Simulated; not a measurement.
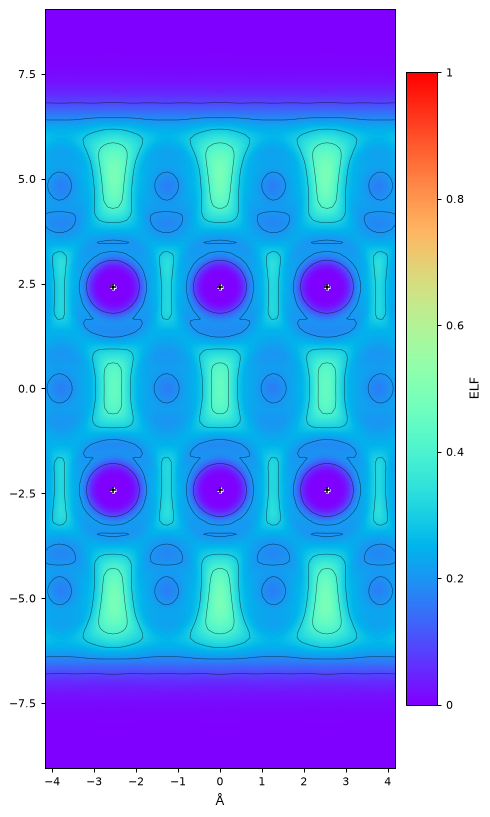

The electron localisation function on a plane through atoms (crosses mark nuclei in the plane).

All numbers below come from DFT LDA, scalar-relativistic, plane waves, PAW.

Candidates:
A. Zn (slab), a = 2.55 Å, b = 2.55 Å, c = 24.70 Å, α = 90.00°, β = 90.00°, γ = 120.00°. 
B. Bi, a = 4.49 Å, b = 4.49 Å, c = 11.49 Å, α = 90.00°, β = 90.00°, γ = 120.00°. Space group R-3m.
C. LaS (slab), a = 4.08 Å, b = 4.08 Å, c = 26.54 Å, α = 90.00°, β = 90.00°, γ = 90.00°. Not relaxed (largest force component 1.1 eV/Å); computed without spin polarisation.

Question: Which system is this?

Answer: Candidate A: Zn on the (100) plane of the calculation cell, a cut from vacuum to vacuum, which holds Zn. Zn–Zn (2.55 Å): the ELF is about 0.35 at the midpoint.

Wall time of the runs: LDA cell relaxation (2 atoms), 46 s on 2 threads; LDA single point (2 runs, 5 to 10 atoms), 23 to 73 s each on one thread. They ran on Arm Neoverse V1. Each time covers all that its run computed. The hosts were shared, and the program was a development build.
